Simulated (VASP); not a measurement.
```xyz
4
Lattice="3.2145 3.2145 6.4290 -3.2145 3.2145 0.0000 -3.2145 -3.2145 0.0000" Properties=species:S:1:pos:R:3 pbc="T T T"
Hg   -0.0227    3.1918    3.1976
Hg    3.1918    3.1918    6.4121
Te   -1.6211    1.6006    1.5918
Te    1.5934    1.6006    4.8063
```

Space group P1; changed on purpose from its base cell (atoms moved at random by about 0.05 A).

The calculation used VASP 6.6.1, Kohn-Sham DFT of a periodic cell, PBEsol, VASP PAW PBE potentials, recommended.

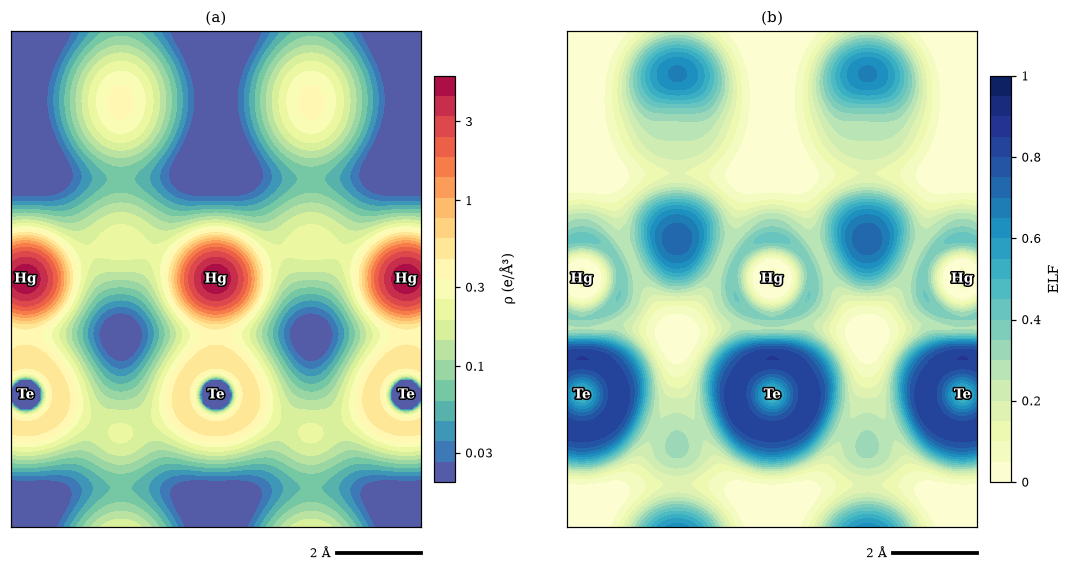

HgTe. (a) valence electron density; (b) electron localisation function on the (101) plane of the standardised cell.

Core electrons are frozen (PAW), and the valence fields are smoothed inside the atomic spheres.

Interpret the plot.

- The section cuts through Hg and Te sites.
- Hg–Te (2.77 Å): the density is about 0.39 e/Å³ at the midpoint; the ELF is about 0.45 at the midpoint and 0.30 at its lowest between the atoms.
- Between the atoms the lowest density in this plane is 0.008 e/Å³.

Cost: the PBEsol single point behind this (2 atoms in its input) took 59 s of wall time on one MPI rank of Intel Xeon 6975P-C (Granite Rapids). Launch command: `mpirun -np 1 vasp_std > vasp.out`. The host was shared, so the time is rough.
